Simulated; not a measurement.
A series of calculations on LiB8P8

### Relaxation

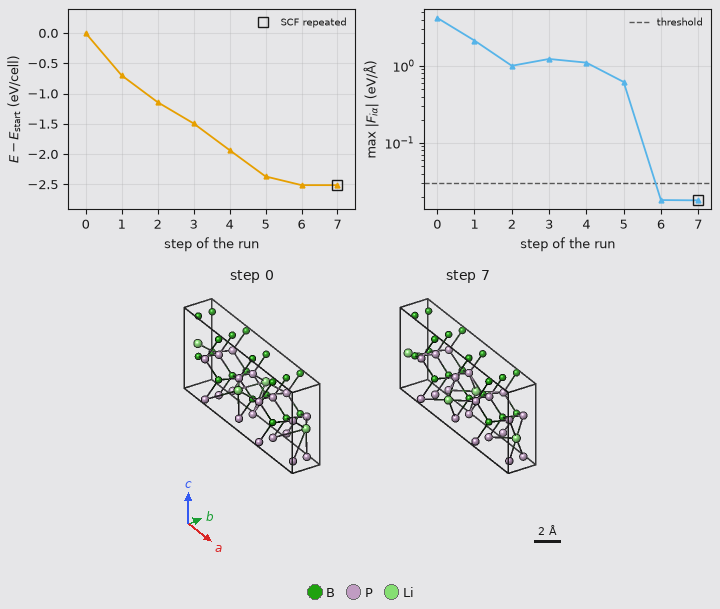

First and last geometry of a relaxation of a defect cell of composition LiB8P8 (cell charge +1), with the history of the run. The picture is a ball-and-stick view of the conventional cell (2 times the calculation's cell) (origin shifted), seen slightly off an axis. Lengths and directions refer to the drawn axes.

It is an interstitial Li in F-43m BP. The run was meant to prepare an end point of a later path (interstitial hop) calculation, from a guessed geometry.

Level of theory: DFT PBE, scalar-relativistic, plane waves, PAW.

The input:
```yaml
crystal:
  lattice:
    - [0.0, 4.55, 4.55]
    - [4.55, 0.0, 4.55]
    - [4.55, 4.55, 0.0]
  atoms:
    - { symbol: B, position: [0.0, 0.0, 0.0] }
    - { symbol: P, position: [0.125, 0.125, 0.125] }
    - { symbol: B, position: [0.0, 0.0, 0.5] }
    - { symbol: P, position: [0.125, 0.125, 0.625] }
    - { symbol: B, position: [0.0, 0.5, 0.0] }
    - { symbol: P, position: [0.125, 0.625, 0.125] }
    - { symbol: B, position: [0.0, 0.5, 0.5] }
    - { symbol: P, position: [0.125, 0.625, 0.625] }
    - { symbol: B, position: [0.5, 0.0, 0.0] }
    - { symbol: P, position: [0.625, 0.125, 0.125] }
    - { symbol: B, position: [0.5, 0.0, 0.5] }
    - { symbol: P, position: [0.625, 0.125, 0.625] }
    - { symbol: B, position: [0.5, 0.5, 0.0] }
    - { symbol: P, position: [0.625, 0.625, 0.125] }
    - { symbol: B, position: [0.5, 0.5, 0.5] }
    - { symbol: P, position: [0.625, 0.625, 0.625] }
    - { symbol: Li, position: [0.8183137, 0.5612386, 0.8021445] }
total_charge: 1
basis:
  ecutwfc: 420.0
kpoints:
  mp_grid: { grid: [2, 2, 2] }
hamiltonian:
  xc: pbe
scf:
  occupations: { method: fermi_dirac, width: 0.02 }
  lower_state_search: "off"
relax:
  f_tol: 0.03
  max_steps: 60
  adjacent_minimum: "off"
```

Launched with:
```bash
dft run input.yaml --threads 1 --pin off --max-ram 3072MiB --backend cpu --events-out ev --progress --plain --runs-dir out
```

Did the run converge, and what did it change?

Answer. It converged. The energy falls by 2.512 eV per cell of the calculation in 6 accepted moves (7 points after the start). Largest force component: 4.2 eV/Å at the start, 0.018 eV/Å at the end. 1 step only repeated the SCF at the same geometry. Li17 moves most: 0.92 Å along [−1 0 −3]. By element the largest moves are Li 0.92 Å, P 0.09 Å, B 0.08 Å. The lattice vectors keep their values. Near-neighbour distances that change, for instance: P12–Li17 2.963 → 3.933 Å, B1–Li17 2.949 → 2.008 Å, P10–Li17 2.970 → 2.317 Å, P4–Li17 2.913 → 2.318 Å. Among the angles between lasting bonds that change: P4–Li17–P14 138.0° → 179.8°, P8–Li17–P16 119.9° → 90.2°, B15–P14–Li17 150.6° → 124.1°. Cost: 11 s on 1 thread of Intel(R) Xeon(R) 6975P-C (Granite Rapids), on a shared host, peak memory 0.51 GiB.

```csv
step,"E − E(0), meV/atom","largest force component, eV/Å",note
0,0.00,4.2142,
1,-41.13,2.1383,
2,-67.16,1.0057,
3,-87.80,1.2332,
4,-113.73,1.1050,
5,-139.31,0.6201,
6,-147.78,0.0181,
7,-147.78,0.0180,"same geometry, SCF repeated"
```

Limits of the set-up: the periodic images lie only 6.4 Å apart, so the values are limited by the cell's size; the cell is charged, on a uniform background, and energies carry no finite-size correction.

### Relaxation

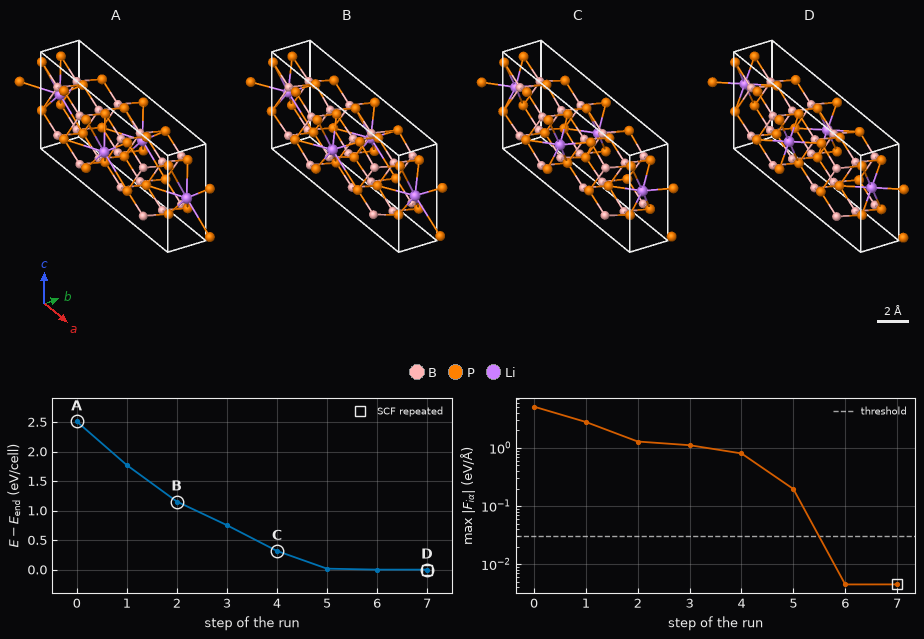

Frames of a relaxation of a defect cell of composition LiB₈P₈ (cell charge +1), marked on the history of the run. A ball-and-stick model of the conventional cell (2 times the calculation's cell) (origin shifted), seen slightly off an axis. Lengths and directions refer to the drawn axes.

It is an interstitial Li in F-43m BP. The run was meant to prepare an end point of a later path (interstitial hop) calculation, from a guessed geometry.

Method: DFT PBE, scalar-relativistic, plane waves, PAW. Set-up: plane-wave cutoff 420 eV; k-point mesh 2 × 2 × 2; occupations fermi dirac; smearing width 0.02 eV; no spin polarisation; atoms relaxed in a fixed cell; force threshold 0.03 eV/Å; at most 60 steps.

Describe the path.

The atom that moves furthest is the Li atom (0.88 Å along [−2 0 1]). Largest moves by element: Li 0.88 Å, P 0.09 Å, B 0.08 Å. The cell doesn't change. Near-neighbour distances that change, for instance: Li–P 3.008 → 3.939 Å, B–Li 2.905 → 2.006 Å, Li–P 2.974 → 2.315 Å, Li–P 2.891 → 2.316 Å. Among the angles between lasting bonds that change: P–Li–P 140.1° → 180.0°, P–Li–P 117.9° → 90.0°, B–P–Li 149.1° → 124.1°. Over 6 accepted moves (7 points after the start) the energy falls by 2.509 eV per cell of the calculation. The largest force component goes from 5.1 to 0.0045 eV/Å. 1 step only repeated the SCF at the same geometry. Cost: 13 s on 1 thread of Intel(R) Xeon(R) 6975P-C (Granite Rapids), on a shared host, peak memory 0.51 GiB. From step 0 to 2: the Li atom moves most (0.24 Å), energy −1.356 eV per cell of the calculation. From step 2 to 4: the Li atom moves most (0.40 Å), energy −0.837 eV per cell of the calculation. From step 4 to 7: the Li atom moves most (0.25 Å), energy −0.316 eV per cell of the calculation.

```tsv
step	E − E(0), meV/atom	largest force component, eV/Å	note
0	0.00	5.1198	
1	-43.43	2.7916	
2	-79.76	1.2871	
3	-103.30	1.1125	
4	-128.98	0.8035	
5	-146.63	0.1967	
6	-147.59	0.0045	
7	-147.59	0.0045	same geometry, SCF repeated
```

Limits of the set-up: the periodic images lie only 6.4 Å apart, so the values are limited by the cell's size; the cell is charged, on a uniform background, and energies carry no finite-size correction.

### Path

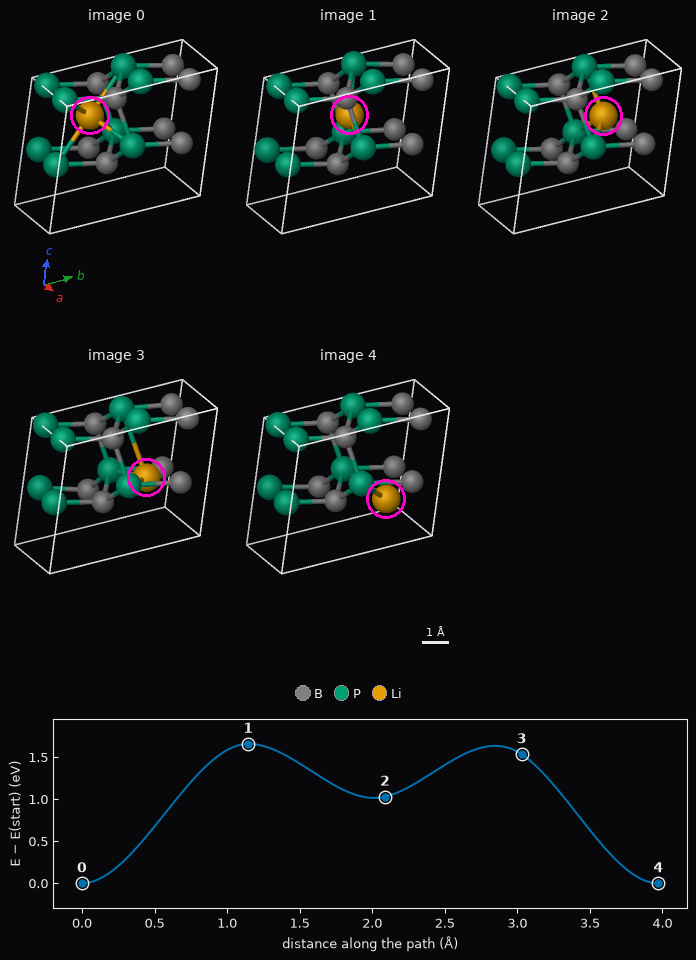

A nudged-elastic-band calculation for BP with an interstitial Li (17 atoms in the cell, charge +1). Images are numbered from 0 (start) to 4 (end). A ball-and-stick model of the reduced simulation cell (origin moved), seen slightly off an axis. The moving atom is ringed, with any periodic copies. Lengths and directions refer to the drawn axes. Bonds to atoms that aren't drawn are left out.

These are results of DFT PBE, scalar-relativistic, plane waves, PAW, not measurements.

Input file:
```yaml
crystal:
  lattice:
    - [0.0, 4.55, 4.55]
    - [4.55, 0.0, 4.55]
    - [4.55, 4.55, 0.0]
  atoms:
    - { symbol: B, position: [-0.0012473, 0.00466265, -0.00216804] }
    - { symbol: P, position: [0.12603929, 0.13166927, 0.12509543] }
    - { symbol: B, position: [-0.00487483, 0.01133303, 0.49631456] }
    - { symbol: P, position: [0.12601502, 0.13168839, 0.61628157] }
    - { symbol: B, position: [-0.00100039, 0.51322644, -0.00198621] }
    - { symbol: P, position: [0.12153872, 0.63633028, 0.12059228] }
    - { symbol: B, position: [-0.00102705, 0.51322412, 0.48882997] }
    - { symbol: P, position: [0.12636922, 0.64015386, 0.61626425] }
    - { symbol: B, position: [0.49725548, 0.01137618, -0.00588714] }
    - { symbol: P, position: [0.61719602, 0.13166927, 0.12509543] }
    - { symbol: B, position: [0.49722723, 0.01133303, 0.49631456] }
    - { symbol: P, position: [0.62185193, 0.13545452, 0.62084162] }
    - { symbol: B, position: [0.48976016, 0.51322644, -0.00198621] }
    - { symbol: P, position: [0.61723152, 0.64020097, 0.125336] }
    - { symbol: B, position: [0.49742598, 0.50874378, 0.49640426] }
    - { symbol: P, position: [0.61721266, 0.64015386, 0.61626425] }
    - { symbol: Li, position: [0.87133479, 0.38679252, 0.8705379] }
total_charge: 1
basis:
  ecutwfc: 420.0
kpoints:
  mp_grid: { grid: [2, 2, 2] }
hamiltonian:
  xc: pbe
scf:
  occupations: { method: fermi_dirac, width: 0.02 }
  lower_state_search: "off"
neb:
  images: 3
  f_tol: 0.03
  initial_path: idpp
  max_iterations: 80
  final_atoms:
    - { symbol: B, position: [-0.00033594, -0.00179706, 0.00383454] }
    - { symbol: P, position: [0.12686513, 0.12539146, 0.13107362] }
    - { symbol: B, position: [-0.00025399, -0.00177034, 0.51269065] }
    - { symbol: P, position: [0.12243805, 0.12094727, 0.63556922] }
    - { symbol: B, position: [-0.00419479, 0.49657638, 0.0109458] }
    - { symbol: P, position: [0.12686474, 0.61657366, 0.1310738] }
    - { symbol: B, position: [-0.00025529, 0.48923683, 0.51269079] }
    - { symbol: P, position: [0.12692336, 0.61659252, 0.63979349] }
    - { symbol: B, position: [0.49805697, -0.00571268, 0.01097315] }
    - { symbol: P, position: [0.61804281, 0.12539037, 0.1310797] }
    - { symbol: B, position: [0.49069062, -0.00174336, 0.5126967] }
    - { symbol: P, position: [0.61808166, 0.12541571, 0.6398131] }
    - { symbol: B, position: [0.49805607, 0.49658536, 0.0109721] }
    - { symbol: P, position: [0.62252583, 0.62100784, 0.13535909] }
    - { symbol: B, position: [0.49811586, 0.49656113, 0.50866042] }
    - { symbol: P, position: [0.61808236, 0.6165919, 0.63981192] }
    - { symbol: Li, position: [0.87238772, 0.8709563, 0.38560489] }
  order_check: true
```

Run as
```bash
dft run input.yaml --threads 1 --pin off --max-ram 3072MiB --backend cpu --events-out ev --progress --plain --runs-dir out
```

> Describe the mechanism and the energy profile.

The two ends have the same energy, and the highest point, image 1, lies 1.66 eV above the start. The profile has 2 maxima (images 1, 3) with a dip at image 2 (+1.03 eV), so the process runs in steps. The path has more than one stage, and so few images may leave a stage unresolved. The Li atom travels furthest, 3.12 Å from end to end, along [0 1 −1], on a path that bends up to 1.06 Å away from the straight line. At the highest image its nearest neighbour (B) is 1.97 Å away, against 2.00 Å at the start, and the surrounding atoms stand up to 0.14 Å off the mean of their end positions. The band converged in 7 iterations. The largest component of the band force went from 3.4 to 0.022 eV/Å. The climbing image converged on the top of the path. A check of its curvatures didn't confirm a first-order saddle.

Limits of the set-up: the periodic images lie only 6.4 Å apart, so the values are limited by the cell's size; the cell is charged, on a uniform background, and energies carry no finite-size correction.

Cost: 110 s on 1 thread of Intel(R) Xeon(R) 6975P-C (Granite Rapids), with other jobs on the host, peak memory 0.66 GiB.
